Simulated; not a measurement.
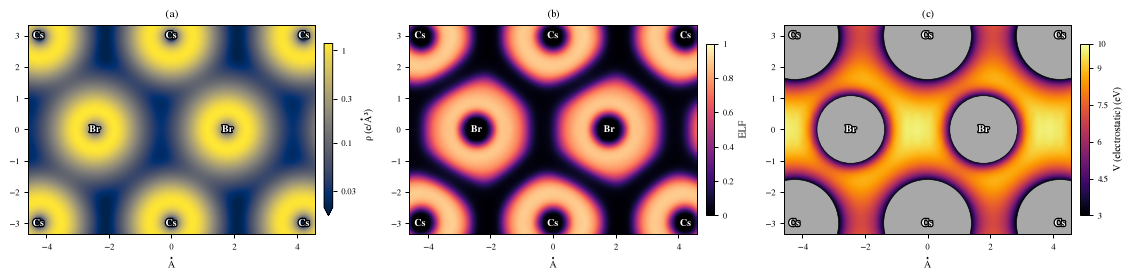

Figure. CsBr. (a) valence electron density; (b) ELF; (c) electrostatic potential (local pseudopotential plus Hartree) felt by an electron on the (110) plane of the conventional cell. Grey discs cover the atomic cores in the potential map.

Space group P4mm; changed on purpose from its base cell (mode 4 frozen in at -0.206 Å, equal normal strain along x, y and z +0.0000); not relaxed (largest force 0.3 eV/Å).

The calculation used an electronic-structure code, DFT PBEsol, scalar-relativistic, plane waves, PAW.

```cif
data_structure
_symmetry_space_group_name_H-M 'P 1'
_symmetry_Int_Tables_number 1
_cell_length_a 4.2402
_cell_length_b 4.2402
_cell_length_c 4.2402
_cell_angle_alpha 90.000
_cell_angle_beta 90.000
_cell_angle_gamma 90.000
_cell_volume 76.24
loop_
_atom_site_label
_atom_site_type_symbol
_atom_site_fract_x
_atom_site_fract_y
_atom_site_fract_z
_atom_site_occupancy
Cs1 Cs 0.00000 0.00000 0.02926 1
Br1 Br 0.50000 0.50000 0.45132 1
```

Describe what can be read from this map.

Answer. Atoms in the plane: Cs and Br.
Cs–Br (3.49 Å): ρ is about 0.09 e/Å³ halfway; the ELF is about 0.10 at the midpoint; a closed-shell, largely ionic contact.
Cs–Br (3.87 Å): the density is about 0.05 e/Å³ at the midpoint; the ELF is about 0.05 at the midpoint (an ionic contact with no shared pair).
Between the atoms the lowest density in this plane is 0.02 e/Å³.
The features right at Cs lie inside the PAW spheres, where the map follows smoothed inner orbitals and isn't to be read closely.
Outside the cores the potential energy rises away from the atoms and is highest about 2.1 Å from the nearest atoms; its zero is arbitrary.

The PBEsol single point behind this (2 atoms in its input) took 4.8 s of wall time on one thread of Arm Neoverse V2, with a peak memory of 0.34 GiB. Launch command: `dft run input.yaml --threads 1 --pin off --max-ram 2048MiB --backend cpu --events-out ev --progress --plain --runs-dir out`. The host was shared with other jobs. The program was a development build.
